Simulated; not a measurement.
A periodic structure is given below.

```
Pt Se
1.0
     4.07344    0.00000    0.00000
    -2.03672    3.52770    0.00000
     0.00000    0.00000    4.82183
Pt Se
1 2
Direct
  0.00000 0.00000 0.00000
  0.33333 0.66667 0.26554
  0.66667 0.33333 0.73446
```

Give a crystallographic description of this input.

Answer. The solid is PtSe2. Its lattice is primitive hexagonal, its space group P-3m1 (No. 164). This arrangement goes by the name cadmium iodide (CdI₂, 1T) type. The cell comprises 1 formula unit: 1 Pt, 2 Se. Pt is linked to six Se in a distorted octahedral arrangement at 2.68 Å. The coordination shell of Se holds three Pt in a trigonal pyramidal arrangement at 2.68 Å. The bonds build PtSe2 layers parallel to (001).

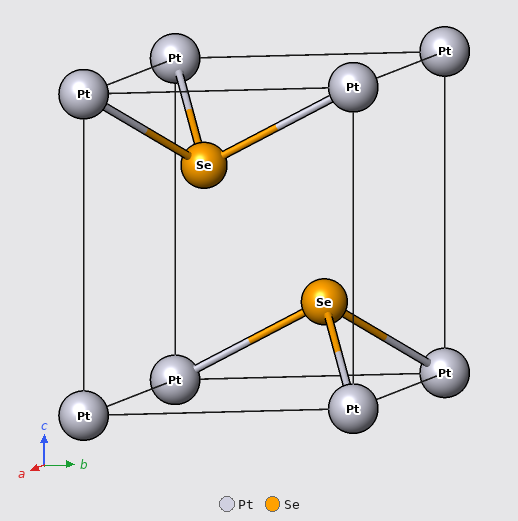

We look at a ball-and-stick model of the crystal slightly off an axis. Atoms at the boundary of the conventional unit cell (the box) are drawn once for each face, edge or corner they touch.

Starting structure: a structure as deposited in the Crystallography Open Database. The cell was then strained or its atoms displaced on purpose. An electronic-structure calculation with the program was run on it.

At this level of theory the run's own cell isn't at rest (stretched, at -14 GPa and force components up to 1.0 eV/Å), so its distances can differ from those at equilibrium, the more so the softer the solid.

Timing: the PBE+D3(BJ) single point behind this (3 atoms in its input) took 10 s on 2 threads of Intel Xeon Platinum 8259CL (Skylake/Cascade Lake), with a peak memory of 0.58 GiB. Launch command: `dft run input.yaml --threads 2 --pin off --max-ram 5120MiB --backend cpu --events-out ev --progress --plain --runs-dir out`. The host was shared, so the time is rough. The program was a development build.
